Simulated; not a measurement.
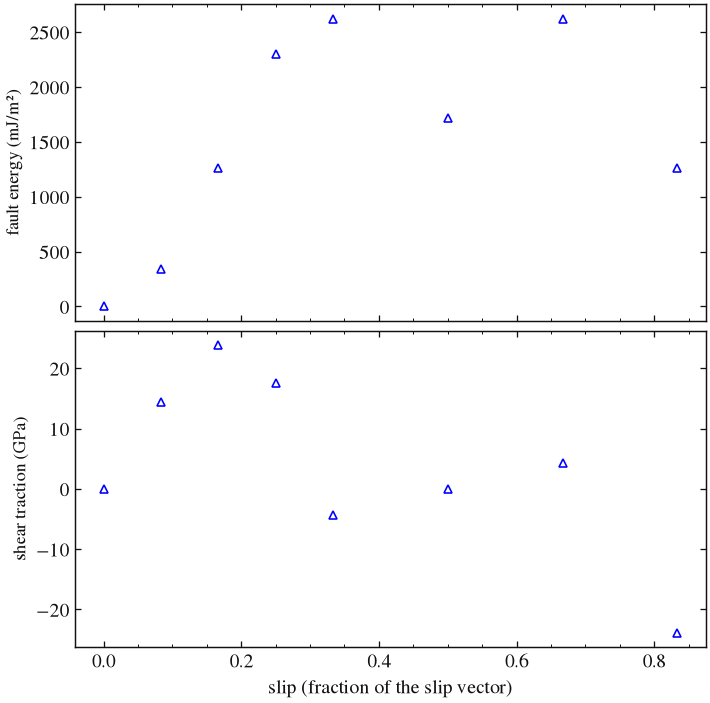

Plotted: fault energy and shear traction against slip for Ge, space group I4_1/amd (No. 141).

The given structure:
```yaml
crystal:
  lattice:
    - [0.00000, 0.00000, -2.79332]
    - [-2.56301, -2.56301, -1.39666]
    - [-10.25205, 10.25205, 0.00000]
  atoms:
    - { symbol: Ge, position: [0.50000, 0.50000, 0.06250] }
    - { symbol: Ge, position: [0.00000, 0.50000, 0.81250] }
    - { symbol: Ge, position: [0.50000, 0.50000, 0.56250] }
    - { symbol: Ge, position: [0.00000, 0.50000, 0.31250] }
    - { symbol: Ge, position: [0.00000, 0.00000, 0.18750] }
    - { symbol: Ge, position: [0.50000, 0.00000, 0.93750] }
    - { symbol: Ge, position: [0.00000, 0.00000, 0.68750] }
    - { symbol: Ge, position: [0.50000, 0.00000, 0.43750] }
```

Calculation: rigid slide of a crystal across a plane by tilting cell vector c, one fault a cell, unrelaxed, by plane-wave density functional theory with PAW datasets, free energies less that of the undisturbed cell; scalar-relativistic. Level: PBEsol, no spin polarisation.

| setting | value |
| --- | --- |
| wave cutoff | 420 eV |
| k mesh | 22×16×4 |
| occupations | Gaussian |
| smearing width | 0.15 eV |
| k shift | (0, 0, 0) (mesh steps) |
| start | relaxed |
| height of the cut | 0 (fraction of cell vector c) |
| slip vector | (1, 1) (multiples of cell vectors a and b) |

The points at slip 0.6667 and 0.8333 follow from computed ones by symmetry.

Q: How high is the barrier to slip, and is there a metastable fault?

A: The highest fault energy among the points, a lower bound to the barrier to rigid slip along this vector, is 2620 mJ/m² at slip 0.333; a local minimum of 1710 mJ/m² at slip 0.5 lies on this line, which needn't make it a metastable fault.

Q: Read off the course of the shear traction.

A: It goes from 0.00 GPa at slip 0.0000 to −23.86 GPa at 0.8333, not monotonically, with a high of 23.86 GPa at 0.1667.

Cost: 6 of the runs behind this (PBEsol single point; inputs of 8 atoms) took 53 to 78 s of wall time each (median 62 s), on 2 threads of AMD EPYC 9R45 (Zen 5). Launch command: `dft run input.yaml --threads 2 --pin off --max-ram 5120MiB --backend cpu --events-out ev --progress --plain --runs-dir out`. The hosts were shared with other jobs. The program was a development build.
